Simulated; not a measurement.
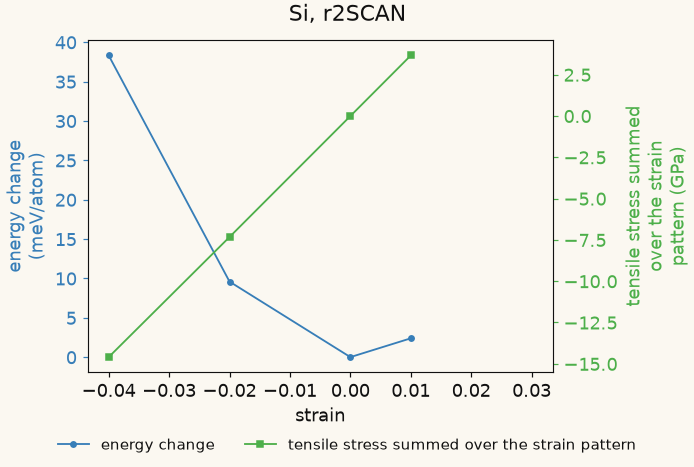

The picture above shows the energy change and tensile stress summed over the strain pattern against strain for Si, space group C2/m (No. 12).

The given structure:
```yaml
crystal:
  lattice:
    - [6.92251, -1.92364, -0.00117]
    - [6.92251, 1.92364, -0.00117]
    - [-0.74882, 0.00000, 6.29407]
  atoms:
    - { symbol: Si, position: [0.05562, 0.05562, 0.87422] }
    - { symbol: Si, position: [0.94438, 0.94438, 0.12578] }
    - { symbol: Si, position: [0.55902, 0.55902, 0.65348] }
    - { symbol: Si, position: [0.44098, 0.44098, 0.34652] }
    - { symbol: Si, position: [0.21281, 0.21281, 0.05738] }
    - { symbol: Si, position: [0.78719, 0.78719, 0.94262] }
    - { symbol: Si, position: [0.72706, 0.72706, 0.58554] }
    - { symbol: Si, position: [0.27294, 0.27294, 0.41446] }
```

Method: homogeneous strain of a crystal along one Voigt pattern with engineering shear, fractional coordinates fixed, by plane-wave density functional theory with PAW datasets, free energies less that of the undisturbed cell; scalar-relativistic. Level: r2SCAN, no spin polarisation.

wave cutoff 500 eV; k mesh 10×10×6; occupations Gaussian; smearing width 0.05 eV; k shift (0, 0, 0) (mesh steps); start relaxed; strain pattern (1, -1, 0, 0, 0, 0) (xx yy zz yz xz xy with engineering shear).

The point at strain 0.03 is left out of the plot. What does the calculation give there?

```csv
strain,energy change (meV/atom),tensile stress summed over the strain pattern (GPa)
0.03,21.63,11.0
```

Note: gap closes along the scan on a mesh chosen for the insulator.

Time and hardware: 5 of the runs behind this (r2SCAN single point; inputs of 8 atoms) needed 66 to 82 s of wall time each (median 71 s), on 2 threads of Intel Xeon Platinum 8259CL (Skylake/Cascade Lake). Launch command: `dft run input.yaml --threads 2 --pin off --max-ram 5120MiB --backend cpu --events-out ev --progress --plain --runs-dir out`. The hosts were shared, and the program was a development build.
